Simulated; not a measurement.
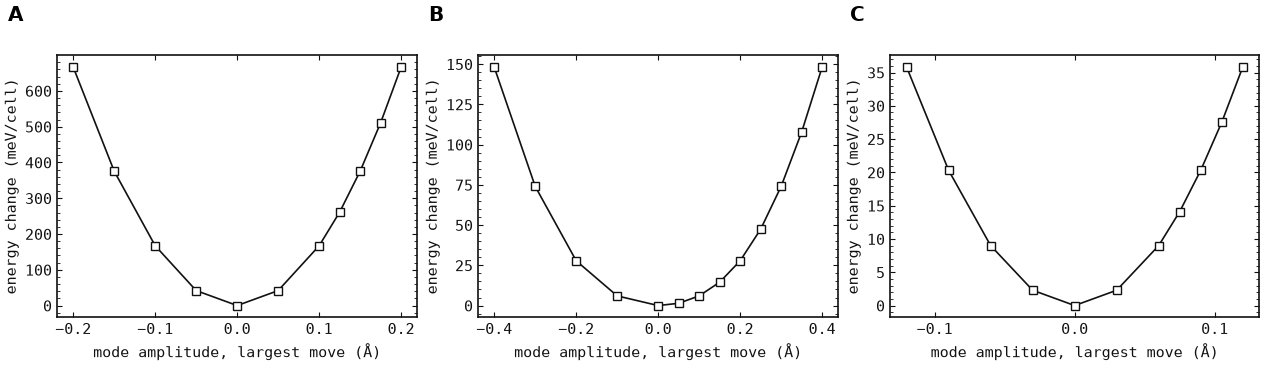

Each panel shows the energy change against mode amplitude for one of these solids: AlCo, Pm-3m (No. 221), 11.2 Å³/atom; Au, Fm-3m (No. 225), 17.0 Å³/atom; Sn, Im-3m (No. 229), 26.3 Å³/atom.

How it was computed, with an electronic-structure code: a normal mode of the cell frozen into a crystal at growing amplitude, by plane-wave density functional theory with PAW datasets, free energies less that of the undisturbed cell, pressure positive in compression; scalar-relativistic. Level: PBEsol, no spin polarisation.

### Which panel belongs to which solid?

A is AlCo (energy change from 0.0 meV/cell to 666.2 meV/cell); B is Sn (energy change from 0.0 meV/cell to 148.1 meV/cell); C is Au (energy change from 0.0 meV/cell to 35.8 meV/cell).

For AlCo, limits of the calculation: no spin polarisation, a magnetic state may lie lower.

Run times: 23 of the runs behind this (PBEsol single point; inputs of 2 to 4 atoms) needed 20 s to 2.5 min of wall time each (median 50 s), on 2 threads of various AMD EPYC and Intel Xeon processors. The hosts were shared, so the times are rough. The program was a development build.
